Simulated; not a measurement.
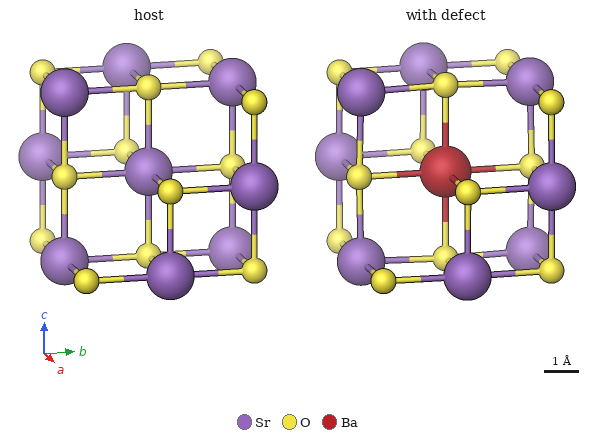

Left: perfect SrO. Right: the same region with one point defect, after relaxing the atoms in a supercell of 32 sites. Style: ball-and-stick. Shown: the atoms within 4.6 Å of one point, in a slice 5.0 Å thick across the line of sight, slightly off an axis.

Level of theory: DFT PBE, scalar-relativistic, plane waves, PAW. (plane-wave cutoff 420 eV; k-point mesh 2 × 2 × 2; occupations gaussian; smearing width 0.01 eV; mesh shifted by (0.5, 0.5, 0.5); no spin polarisation) The cell is small and the k-mesh coarse, so the numbers are rough. The axes drawn are those of the host's conventional cell.

> What kind of defect was made?

A strontium atom is replaced by barium.

The charge state of the cell is 0.

> How does the lattice respond?

In the host the Sr atom has 6 O at 2.60 Å; the Ba atom ends with 6 O at 2.67 Å. Of the host's atoms, an oxygen atom moves furthest from its site, by 0.07 Å. Relaxing the atoms from the host's sites lowers the energy by 0.16 eV. At a tolerance of 0.02 Å the relaxed supercell has space group Im-3m.

Wall time of the runs with 32 atoms in the input, where recorded: PBE single point, 7.4 s; PBE relaxation, 48 s. They ran on 4 threads of Arm Neoverse N1. This isn't a like-for-like benchmark. The machines were shared with other jobs. The program was a development build.
